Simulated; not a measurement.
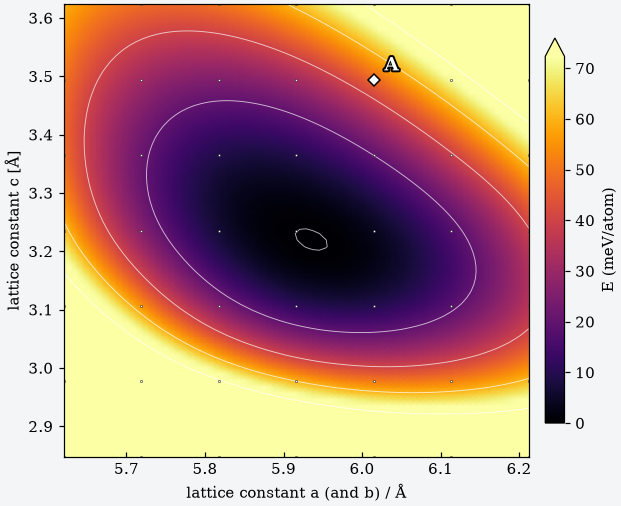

InSb (I-4m2, No. 119; 2 atoms in the cell). The energy is mapped over the lattice constants a and c of the conventional cell. The first coordinate is: lattice constant a (and b); the second: lattice constant c. Nothing is relaxed (symmetry fixes all fractional coordinates). The grid has 7 × 7 points. Points are written as (first, second). Energies are in meV/atom, from the lowest grid point. Computed with an electronic-structure code, DFT PBE, scalar-relativistic, plane waves, PAW. Settings: cutoff 420 eV, k-mesh 16×16×16, gaussian smearing 0.15 eV, no spin polarisation.

Drawn: a smooth colour map with a few white contour lines, dots at the grid points, one colour for all values above the top of the scale, the point A. Between grid points the surface is interpolated.

### Is A at rest? If not, where is it pushed?

A, at (6.015 Å, 3.494 Å), is not a stationary point. The computed force is 210 meV/atom for each Å towards smaller values of lattice constant a (and b) and 250 meV/atom for each Å towards smaller values of lattice constant c.

PAW datasets: the set soft_1.

The run behind this (2 atoms in its input) needed 12 min of wall time on one thread of Intel Xeon 6975P-C (Granite Rapids). Command: `dft run input.yaml --threads 1 --pin off --max-ram 2048MiB --backend cpu --events-out ev --progress --plain --runs-dir out`. The host was shared, so the time is rough. The program was a development build.
